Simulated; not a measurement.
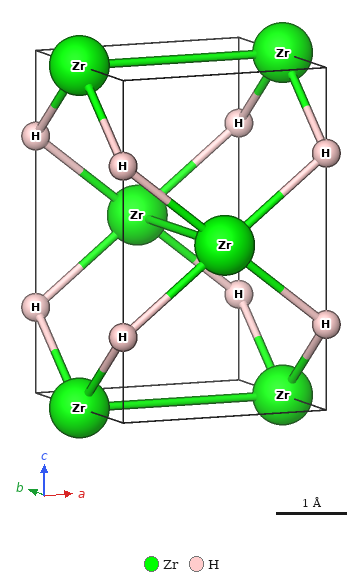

Normal modes of a crystal of ZrH, space group P4₂/mmc (No. 131), at the zone centre. The picture is a ball-and-stick view of the cell of the calculation, seen slightly off an axis.

These are results of an electronic-structure code, DFT PBEsol, scalar-relativistic, plane waves, PAW, not measurements. Settings: plane-wave cutoff 420 eV; k-point mesh 14 × 14 × 8; occupations fermi dirac; smearing width 0.15 eV; no spin polarisation.

The frequencies depend somewhat on the k-mesh and the smearing.

**Which optical modes does it have, at what frequencies, and is it stable there?**

The calculation's cell holds 4 atoms, so there are 9 optical modes, in 6 levels. The optical modes span 2E_u + B₂u + A₂u + E_g + B₁g. No level is unstable.

```tsv
level	symmetry	frequency (cm⁻¹)	activity
1	E_u	143	infrared-active
2	B₂u	191	silent
3	E_u	1201	infrared-active
4	A₂u	1252	infrared-active
5	E_g	1268	Raman-active
6	B₁g	1347	Raman-active
```

In this calculation the crystal has no gap, so free carriers would screen its infrared response.

The displacement patterns (one member of each degenerate set):

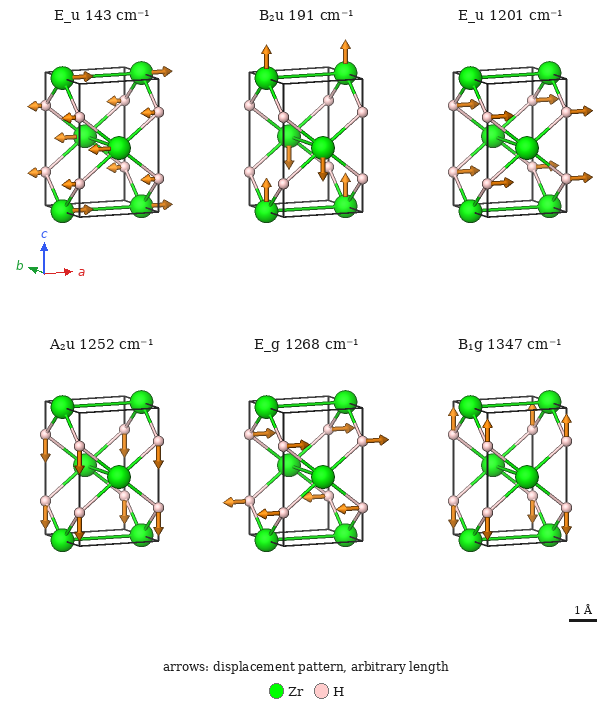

Cost: a run of the PBEsol phonon calculation behind this took 2.1 min of wall time on one thread of Arm Neoverse V2, with a peak memory of 1.2 GiB. Launch command: `dft run input.yaml --threads 1 --pin off --max-ram 3072MiB --backend cpu --events-out ev --progress --plain --runs-dir out`. The host was shared with other jobs. The program was a development build.
